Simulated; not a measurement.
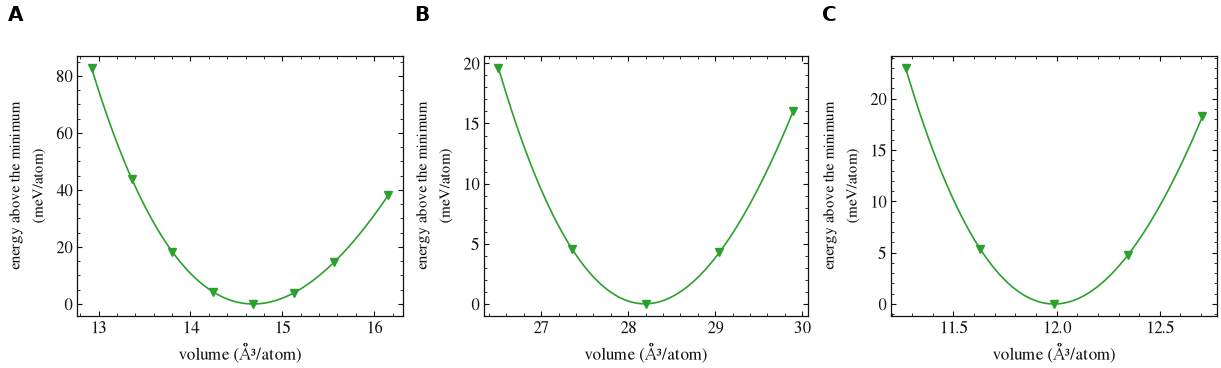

Each panel shows the energy above the minimum against volume for one of these solids: Al₃Cu, P4/mmm (No. 123); AlCu₃, Fm-3m (No. 225); InAs, F-43m (No. 216).

Method: third-order Birch-Murnaghan fit to density functional energies at scaled volumes of the given relaxed cell, shape and atoms relaxed at each volume (as far as symmetry leaves them free); energies count from the fitted minimum; plane waves with PAW datasets, Γ-centred k mesh. Level: PBEsol, no spin polarisation.

Question: Which panel belongs to which solid?

Answer: A is Al₃Cu (energy above the minimum from 0.0 meV/atom to 82.8 meV/atom, V0 14.68 Å³/atom, B0 99.2 GPa); B is InAs (energy above the minimum from 0.0 meV/atom to 19.6 meV/atom, V0 28.19 Å³/atom, B0 55.7 GPa); C is AlCu₃ (energy above the minimum from 0.0 meV/atom to 23.0 meV/atom, V0 11.99 Å³/atom, B0 152 GPa).

For InAs, limits of the calculation: the gap is small or closes, and spin-orbit coupling could change it.

Run times: 18 of the runs behind this (inputs of 2 to 4 atoms) took 5.5 to 37 s of wall time each (median 26 s), on one thread of various AMD EPYC, Arm Neoverse and Intel Xeon processors. The hosts were shared with other jobs. The program was a development build.
